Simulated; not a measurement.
Input of the run:

```
crystal:
  lattice:
    - [4.124789, 0.0, 0.0]
    - [-2.062394, 3.572174, 0.0]
    - [0.0, 0.0, 6.947326]
  atoms:
    - { symbol: As, position: [0.3333, 0.6667, 0.2583] }
    - { symbol: As, position: [0.6667, 0.3333, 0.7417] }
    - { symbol: Ca, position: [0.0, 0.0, 0.0] }
    - { symbol: Zn, position: [0.3333, 0.6667, 0.6303] }
    - { symbol: Zn, position: [0.6667, 0.3333, 0.3697] }
  symmetry: { tolerance: 0.0003 }
kpoints:
  mp_grid: { grid: [7, 7, 4], shift: [0, 0, 0] }
  band_path:
    path:
      - [0.0, 0.0, 0.0]
      - [0.5, 2.0e-07, 0.0]
      - [0.33333333, 0.33333353, 0.0]
      - [0.0, 0.0, 0.0]
      - [0.0, 0.0, 0.5]
      - [0.5, 2.0e-07, 0.5]
      - [0.33333333, 0.33333353, 0.5]
      - [0.0, 0.0, 0.5]
      - [0.5, 2.0e-07, 0.5]
      - [0.5, 2.0e-07, 0.0]
      - [0.33333333, 0.33333353, 0.5]
    npoints: 6
magnetization:
  spin_polarized: false
scf:
  occupations: { method: cold, width: 0.0101 }
  lower_state_search: "off"
  max_iter: 200
hamiltonian:
  pseudopotentials: { kind: paw }
  xc: pbe
basis:
  ecutwfc: 420
  fft_grid_basis: typed
output:
  forces: true
  stress: true
  eigenvalues: true
  bader: true
  populations: true
  elf: true
  write_potential: true
  volumetric_format: npy
  dos:
    e_range: [-12, 8]
    de: 0.05
    projected: { site_lists: { As: [As], Ca: [Ca], Zn: [Zn] } }
checkpoint:
  read: saved_state
```

What will the density of states look like?

There is a gap; over the k points computed it is 0.50 eV. By projected weight, the top eV of the valence band is As almost alone. The upper group of valence states starts about 5.6 eV under the valence-band top (which lies at −0.3 eV on this axis), with a gap beneath it; it holds about 12 electrons a cell. The tallest peak in the window is at −7.7 eV; by projected weight it is Zn almost alone.

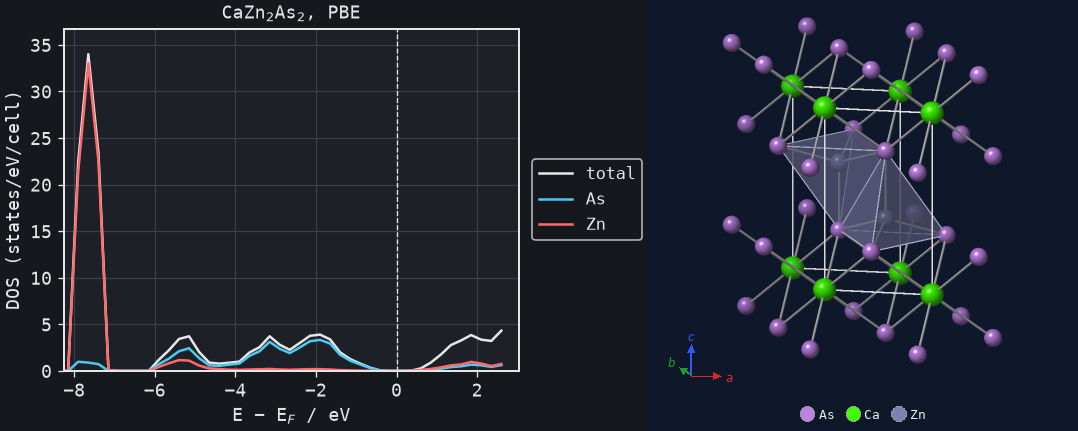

Density of states, beside the structure. Energies are counted from the Fermi level. The partial curves are projected on Löwdin-orthogonalised atomic shells; they sum to less than the total at higher energies, where shells without a projector contribute.

The calculation behind this (5 atoms in its input) took 43 s on one thread (processor not recorded). The program was a development build.
